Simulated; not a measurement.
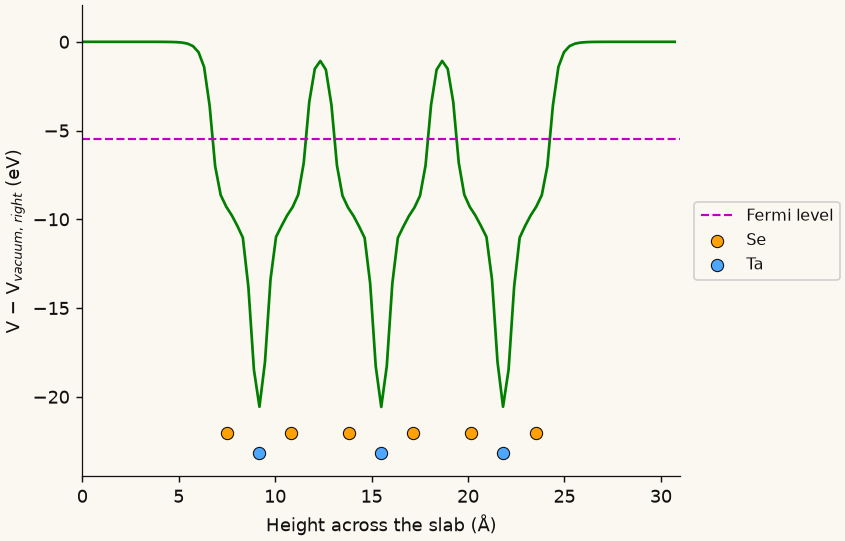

Plane-averaged electrostatic potential energy of an electron across the slab; circles at the bottom mark the heights of the atoms.

Structure: a (001) slab cut from TaSe2 (P6_3/mmc), unrelaxed, ended by Se planes, 9 atoms in the cell; a = 3.42 Å, b = 3.42 Å, c = 31.00 Å, α = 90.00°, β = 90.00°, γ = 120.00°.

Level of theory: DFT PBEsol, scalar-relativistic, plane waves, PAW, no spin polarisation, 12×12×1 k mesh, 420 eV cutoff, Gaussian smearing of 0.1 eV.

Question: What is the work function?

Answer: The work function is 5.47 eV, the same on both faces. The two vacuum levels agree, so the slab has no net dipole along its normal.

Question: How thick are slab and vacuum?

Answer: The outermost atoms are 16.0 Å apart, which leaves 15.0 Å of vacuum in a cell 31.0 Å high.

Spin-orbit coupling is left out, which matters for Ta.

Cost: the PBEsol single point behind this (9 atoms in its input) took 47 s of wall time on one thread (processor not recorded). The program was a development build.
